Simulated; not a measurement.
```
CELL_PARAMETERS angstrom
4.65950 0.00000 0.00000
-2.32975 4.03524 0.00000
0.00000 0.00000 5.37240
ATOMIC_POSITIONS crystal
Te 0.33333 0.66667 0.16667
Te 0.00000 0.00000 0.50000
Te 0.66667 0.33333 0.83333
```

Space group R-3m; a cell that goes back to a database of computed crystals (as listed there, or changed since), not necessarily the ambient phase; computed pressure about −4 GPa in this cell.

Computed with DFT PBEsol, scalar-relativistic, plane waves, PAW.

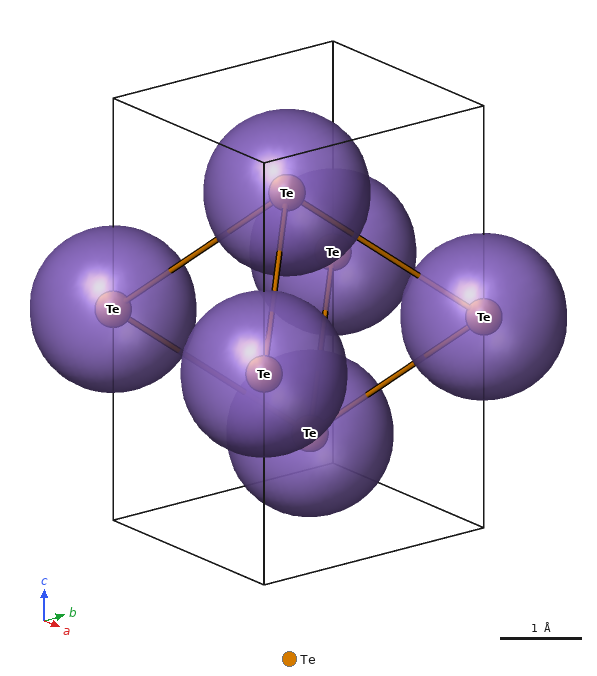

Te. Isosurface of the valence charge density (pseudo) at 0.5 e/Å³ (purple), seen slightly off an axis. Sticks mark near contacts.

In a PAW calculation such maps are meaningful between the atoms, not at the nuclei.

Q: What does this surface tell about the bonding?

A: At this value the density breaks into separate islands; it holds about 75 % of the electrons treated as valence. It bridges none of the near contacts. It is pinched off along the shortest Te–Te (3.23 Å) contacts. On the grid the lowest density along these lines, outside the cores, is 0.21 e/Å³ (Te–Te, 3.23 Å).

Q: Does the calculation give a band gap?

A: It is metallic or semimetallic at this level of theory: no gap opens.

Run time: the PBEsol single point behind this took 16 s on one thread of Arm Neoverse N1, with a peak memory of 0.38 GiB. The command was `dft run input.yaml --threads 1 --pin off --max-ram 2048MiB --backend cpu --events-out ev --progress --plain --runs-dir out`. The host was shared with other jobs. The program was a development build.
